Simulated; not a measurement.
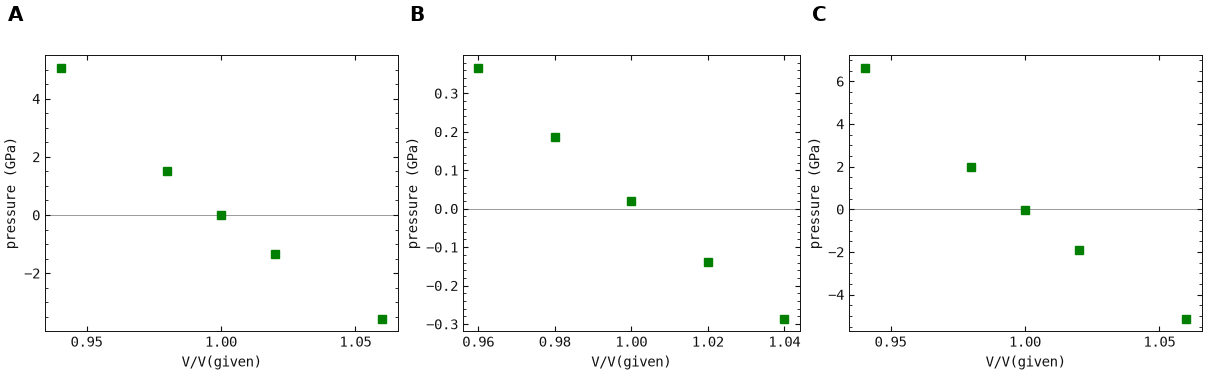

Each panel shows the pressure against V/V(given) for one of these solids: BeS, F-43m (No. 216), 14.4 Å³/atom; Ge, Fd-3m (No. 227), 22.8 Å³/atom; Sr, I4_1/amd (No. 141), 55.5 Å³/atom.

Computed with an electronic-structure code: periodic Kohn-Sham DFT of a crystal at fixed atoms, scaled to the stated factor times the given cell; pressure positive in compression, energy less spherical unpolarised free atoms. Level: r2SCAN.

Q: Which panel belongs to which solid?

A: A is Ge (pressure from −3.564 GPa to 5.057 GPa); B is Sr (pressure from −0.286 GPa to 0.366 GPa); C is BeS (pressure from −5.1 GPa to 6.6 GPa).

For Ge, limits of the calculation: PAW files made with PBE; small gap, it may come from the mesh.

For Sr, limits of the calculation: PAW files made with PBE; no gap: field gradients move with the k mesh; shape and atomic fractions are frozen while scaling, which makes layered, chain and framework solids too stiff.

Cost: 15 timed runs behind this (inputs of 2 atoms) took 6.9 to 58 s of wall time each (median 8.1 s), on one thread (processor not recorded). The program was a development build.
